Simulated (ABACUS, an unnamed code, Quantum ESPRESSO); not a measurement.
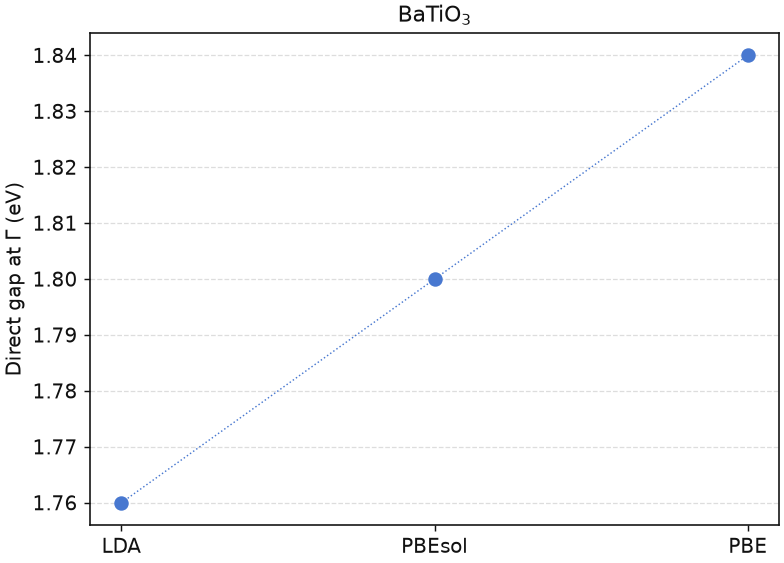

Direct gap at Γ, by several methods on one cell of cubic perovskite-type BaTiO₃, space group Pm-3m (No. 221), 5 atoms in the cell; cubic a = 4.085 Å. All runs are without spin-orbit coupling and carry no moments. The cell is at −7 GPa in PBE. The smallest gap is indirect or lies off these points.

```csv
method,program,Γ (eV)
LDA,Quantum ESPRESSO,1.76
PBEsol,unnamed-code LAPW,1.80
PBE,unnamed code,1.84
```

> Estimate the r2SCAN values. It was run as: r2SCAN, SG15 ONCV 1.2 PBE, 4×4×4 k mesh, 1320 eV cutoff, Fermi-Dirac smearing of 0.05 eV (ABACUS 3.10.1).

A meta-GGA of this kind opens the gap over the LDA and GGA values shown, the highest of which is 1.84 eV (PBE) at Γ. r2SCAN gives 2.30 eV at Γ, which is +0.46 eV from PBE at Γ.

> How do the methods rank at Γ?

From low to high: LDA 1.76, PBEsol 1.80, PBE 1.84, r2SCAN 2.30 eV. Too close to rank are LDA against PBEsol (different programs, potentials and cutoffs) and PBEsol against PBE (different bases, potentials and cutoffs).

Settings. LDA: GBRV 1.5 LDA, 7×7×7 k mesh, 612 eV cutoff, Fermi-Dirac smearing of 0.05 eV (Quantum ESPRESSO 7.5). PBEsol: all-electron LAPW, 7×7×7 k mesh, Fermi-Dirac smearing of 0.05 eV (unnamed code). PBE: unnamed-code PAW, 7×7×7 k mesh, 420 eV cutoff, Fermi-Dirac smearing of 0.05 eV (unnamed code).

The runs come from different programs and meshes, which adds differences of its own. LDA, GGA and most meta-GGA functionals understate gaps. BaTiO3 is cubic only at high temperature; at room temperature it is distorted. r2SCAN: the potentials were made for another functional. Over all k points computed the smallest gap is 1.65 eV in LDA, 1.69 eV in PBEsol, 1.73 eV in PBE and 2.10 eV in r2SCAN, and a mesh with an odd division can miss a smaller one.

Wall-clock times with 5 atoms in the input: PBE single point in the unnamed code, 1.4 s on 2 threads; PBEsol single point in the unnamed code, 8.3 s on 4 threads. They ran on various Arm Neoverse and Intel Xeon processors. The times give a sense of scale, and aren't a controlled comparison. The hosts were shared, so the times are rough. The unnamed code was a development build.
